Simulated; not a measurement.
The calculation's input:

```
crystal:
  lattice:
    - [1.5062681718, 0.8696443345, 5.7042188732]
    - [-1.5062681718, 0.8696443345, 5.7042188732]
    - [0.0, -3.4785773378, 11.4084377465]
  atoms:
    - { symbol: Cr, position: [0.5, 0.5, 0.25], spin: 4.0 }
    - { symbol: Cu, position: [1.0, 1.0, 1.0], spin: 1.0 }
    - { symbol: O, position: [0.1084328762, 0.1084328762, 0.0542164381] }
    - { symbol: O, position: [0.8915671238, 0.8915671238, 0.4457835619] }
    - { symbol: Cr, position: [0.5, 0.5, 0.75], spin: -4.0 }
    - { symbol: Cu, position: [1.0, 1.0, 0.5], spin: -1.0 }
    - { symbol: O, position: [0.1084328762, 0.1084328762, 0.5542164381] }
    - { symbol: O, position: [0.8915671238, 0.8915671238, 0.9457835619] }
basis:
  ecutwfc: 420
  ecutrho_ratio: 4
kpoints:
  mp_grid: { grid: [14, 14, 7] }
hamiltonian:
  xc: pbe
scf:
  occupations: { method: gaussian, width: 0.05 }
output:
  forces: true
  stress: true
  eigenvalues: true
  populations: true
  write_density: true
  write_potential: true
  elf: true
  volumetric_format: npy
magnetization:
  spin_polarized: true
```

Launched as:

```sh
dft run input.yaml --threads 4 --pin off --max-ram 7168MiB --backend cpu --events-out ev --progress --plain --runs-dir out
```

Below, planes, directions and counts refer to the cell of the magnetic structure (a = 11.54 Å, b = 3.01 Å, c = 5.22 Å, α = 90.00°, β = 98.67°, γ = 90.00°).

Space group R-3m; started from the CrCuO2 prototype; spin-polarised.

Computed with an electronic-structure code, DFT PBE, scalar-relativistic, plane waves, PAW.

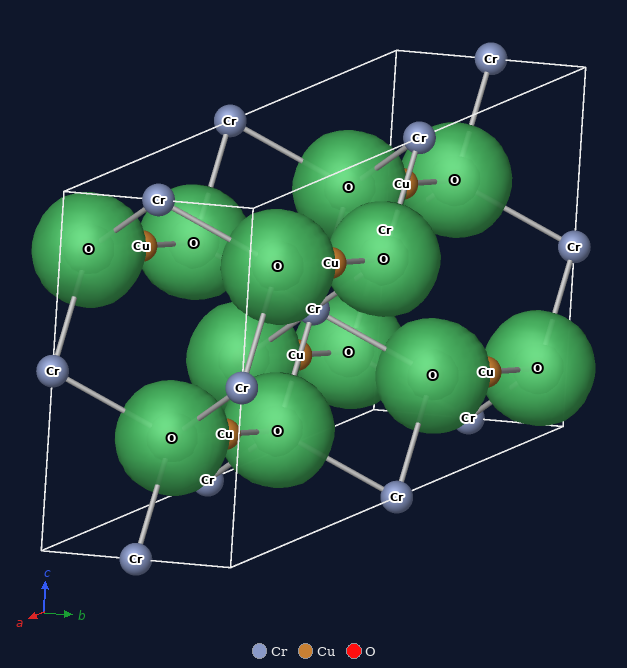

CrCuO$_{2}$. Isosurface of the ELF at 0.7 (green), seen at an oblique angle. Core shells and regions of very low density are left out. Sticks mark near contacts.

**Where are the electrons localised?**

The surface consists of eight regions wrapped around O (the valence shell of each), counted in one cell of 16 atoms. Any copies at cell faces, edges or corners count once.

Values along the shortest contacts:
Cu–O (1.86 Å): the ELF peaks at about 0.85 in the valence shell of O, 0.6 Å from its nucleus, and is about 0.25 at the midpoint (no shared electron pair shows on this line). Cr–O (2.00 Å): the ELF peaks at about 0.85 in the valence shell of O, 0.7 Å from its nucleus, and is about 0.20 at the midpoint (no localised pair shows between them).

**Does the calculation make it a metal, or give it a gap?**

It is gapped, with a Kohn–Sham gap of 1.4 eV on the k-point mesh, an upper bound to the gap of this method.

The PBE single point behind this (8 atoms in its input) took 2 min (wall time) on 4 threads of Arm Neoverse V2, with a peak memory of 2.2 GiB. The host was shared, and the program was a development build.
